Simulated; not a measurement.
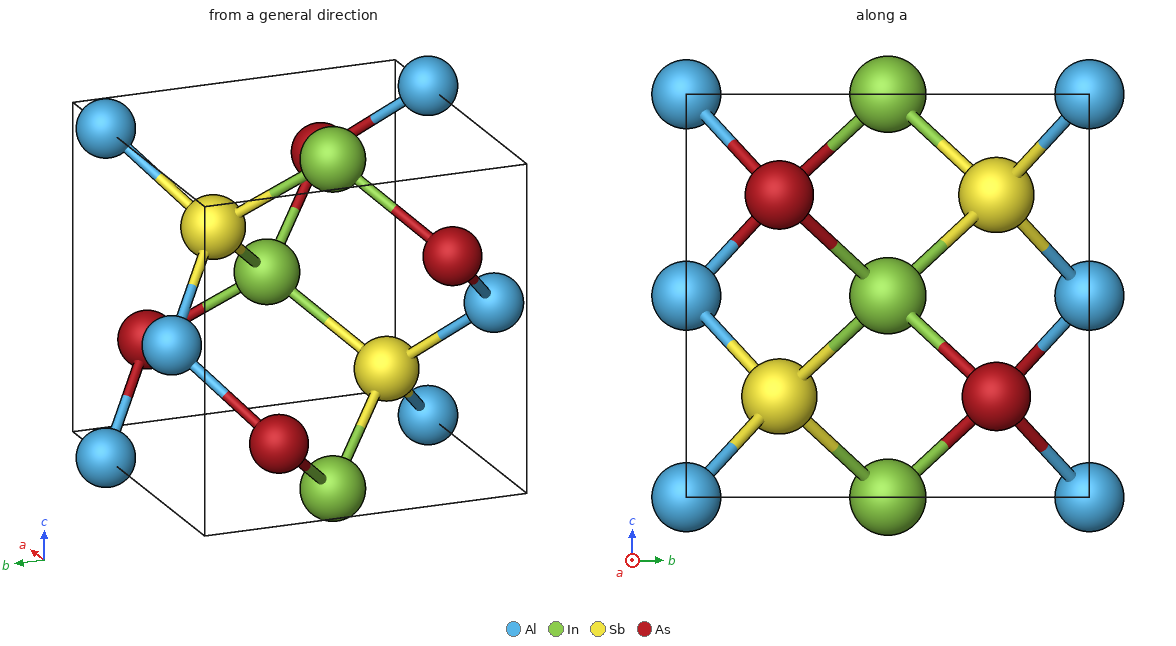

This ball-and-stick model is shown from a general direction and along the a axis. The lines enclose the conventional unit cell; boundary atoms appear with their images.

Cell parameters: a = 6.12 Å, b = 6.12 Å, c = 6.12 Å, α = 90.00°, β = 90.00°, γ = 90.00°.

**What composition does the cell have?**

AlInSbAs. The cell holds 2 Al, 2 In, 2 Sb, 2 As, counting shared atoms by their share.

**What space-group symmetry does the structure have?**

P222_1 (No. 17), with Al on 2a, In on 2b, Sb on 2d and As on 2c.

**What are the neighbours of In?**

Two Sb and two As in a tetrahedral arrangement (about 2.7 Å to Sb, 2.7 Å to As).

**Does the bonding give isolated units, chains, sheets or a framework?**

The bonds build a three-dimensional framework.

The cell started as a structure listed in the Materials Project, with elements exchanged, so it need not be a known form of the compound. Earlier steps of the study, as a rule a relaxation of our own, may have changed the cell and positions, so they can lie some per cent off the listed ones. It was set up as input for a calculation with the program.

Timing: the r2SCAN cell relaxation behind this (8 atoms in its input) was stopped at its time limit after 15 min of wall time on one thread of Intel Xeon at 2.5 GHz (Skylake/Cascade Lake), with a peak memory of 1.3 GiB. The host was shared, and the program was a development build.
